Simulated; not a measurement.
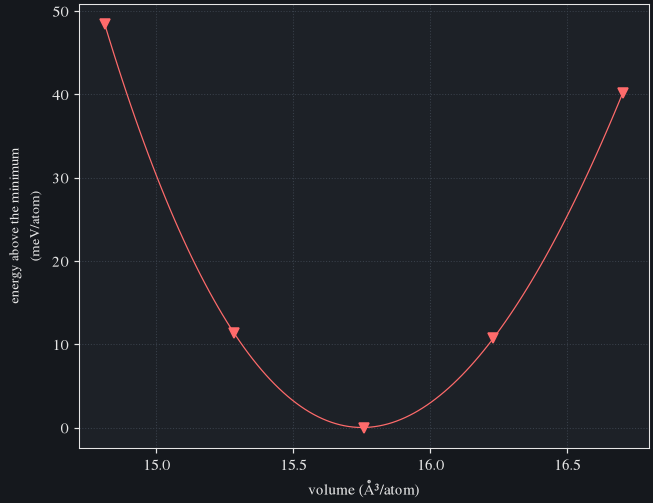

The figure shows the energy above the minimum against volume for NbRu, space group Pm-3m (No. 221).

Starting cell:
```yaml
crystal:
  lattice:
    - [3.15868, 0.00000, 0.00000]
    - [0.00000, 3.15868, 0.00000]
    - [0.00000, 0.00000, 3.15868]
  atoms:
    - { symbol: Nb, position: [0.00000, 0.00000, 0.00000] }
    - { symbol: Ru, position: [0.50000, 0.50000, 0.50000] }
```

Method: third-order Birch-Murnaghan fit to density functional energies at scaled volumes of the given relaxed cell, shape and atoms relaxed at each volume (as far as symmetry leaves them free); energies count from the fitted minimum; plane waves with PAW datasets, Γ-centred k mesh. Level: r2SCAN, no spin polarisation.

- wave cutoff: 500 eV
- k mesh: 14×14×14
- occupations: Gaussian
- smearing width: 0.1 eV

This calculation gives: equilibrium volume 15.75 Å³/atom and bulk modulus 248 GPa.

Now the level changes from r2SCAN to PBE. The second calculation uses wave cutoff 420.0 eV. What happens?

The equilibrium volume rises from 15.75 to 15.97 Å³/atom (+1.4 %) and the bulk modulus falls from 248 to 233 GPa (−6.0 %).

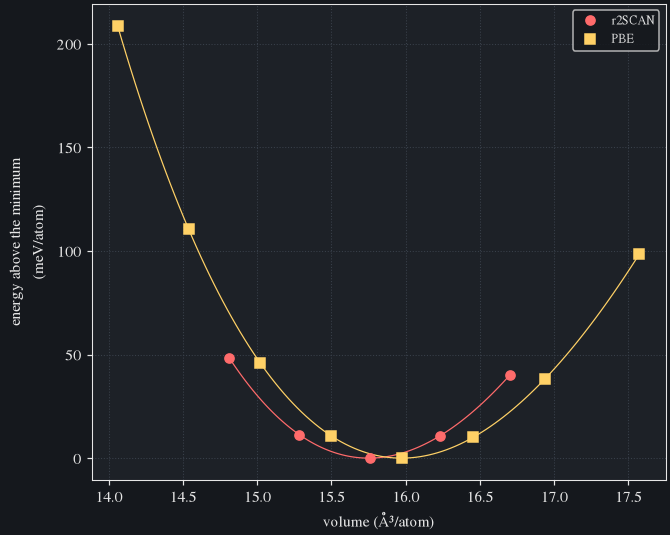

The two results together.

V0 and the bulk modulus come from third-order Birch–Murnaghan fits.

Wall-clock times with 2 atoms in the input, where recorded: PBE single point (7 runs), 3.6 to 5.1 s each; r2SCAN single point (4 runs), 8.5 to 9.1 s each; PBE cell relaxation, 22 s; r2SCAN cell relaxation, 50 s. They ran on one thread of Arm Neoverse V1. This isn't a like-for-like benchmark. The hosts were shared with other jobs. The program was a development build.
